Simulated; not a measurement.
System: Li₂O, space group Fm-3m (No. 225).

Starting cell:
```
CELL_PARAMETERS angstrom
0.00000 2.30950 2.30950
2.30950 0.00000 2.30950
2.30950 2.30950 0.00000
ATOMIC_POSITIONS crystal
Li 0.25000 0.25000 0.25000
Li 0.75000 0.75000 0.75000
O 0.00000 0.00000 0.00000
```

Method: all atoms of one element of a crystal moved along a line, all else fixed, by plane-wave density functional theory with PAW datasets, free energies less that of the undisturbed cell; scalar-relativistic. Level: PBE, no spin polarisation.

- wave cutoff: 420 eV
- k mesh: 8×8×8
- occupations: Gaussian
- smearing width: 0.05 eV
- k shift: (0, 0, 0) (mesh steps)
- start: as given
- moved element: O
- direction: (0, 0, 1) (Cartesian unit vector)

The points at displacement −0.225, −0.075, 0.15 and 0.3 follow from computed ones by symmetry.

What does the calculation give for the energy change against displacement? The displacement takes the values −0.3000, −0.2250, −0.1500, −0.0750, 0.0000, 0.0375, 0.0750, 0.1125, 0.1500, 0.1875, 0.2250, 0.2625, 0.3000 Å.

The energy rises on both sides of the starting structure, which is therefore the lowest of these points. The energy change is 0.2184 eV/cell at displacement −0.3000 Å and 0.2184 eV/cell at 0.3000 Å; the lowest computed point is at displacement 0.0000 Å (0.0000 eV/cell), in a single well. The harmonic force constant k (E = k x²/2 near the start) is 4.96 eV/Å².

```json
{"displacement (Å)": "-0.3000", "energy change (eV/cell)": "0.2184"}
{"displacement (Å)": "-0.2250", "energy change (eV/cell)": "0.1241"}
{"displacement (Å)": "-0.1500", "energy change (eV/cell)": "0.0555"}
{"displacement (Å)": "-0.0750", "energy change (eV/cell)": "0.0139"}
{"displacement (Å)": "0.0000", "energy change (eV/cell)": "0.0000"}
{"displacement (Å)": "0.0375", "energy change (eV/cell)": "0.0035"}
{"displacement (Å)": "0.0750", "energy change (eV/cell)": "0.0139"}
{"displacement (Å)": "0.1125", "energy change (eV/cell)": "0.0313"}
{"displacement (Å)": "0.1500", "energy change (eV/cell)": "0.0555"}
{"displacement (Å)": "0.1875", "energy change (eV/cell)": "0.0865"}
{"displacement (Å)": "0.2250", "energy change (eV/cell)": "0.1241"}
{"displacement (Å)": "0.2625", "energy change (eV/cell)": "0.1681"}
{"displacement (Å)": "0.3000", "energy change (eV/cell)": "0.2184"}
```

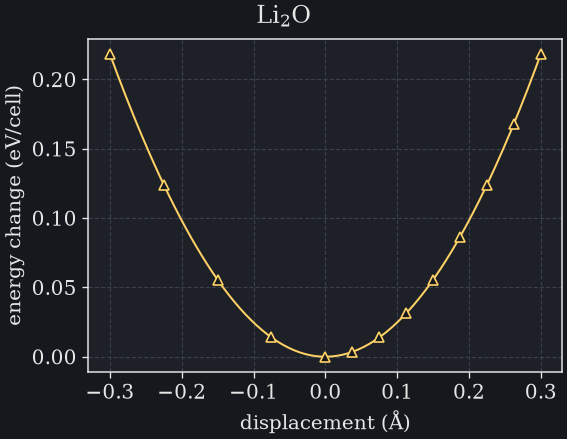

Keep in mind: reference crystal is not relaxed.

Timing: 9 of the runs behind this (PBE single point; inputs of 3 atoms) needed 0.75 to 2.4 s of wall time each (median 2.4 s), on one thread of Arm Neoverse N1 or Arm Neoverse V1. Launch command: `dft run input.yaml --threads 1 --pin off --max-ram 2560MiB --backend cpu --events-out ev --progress --plain --runs-dir out`. The hosts were shared, so the times are rough. The program was a development build.
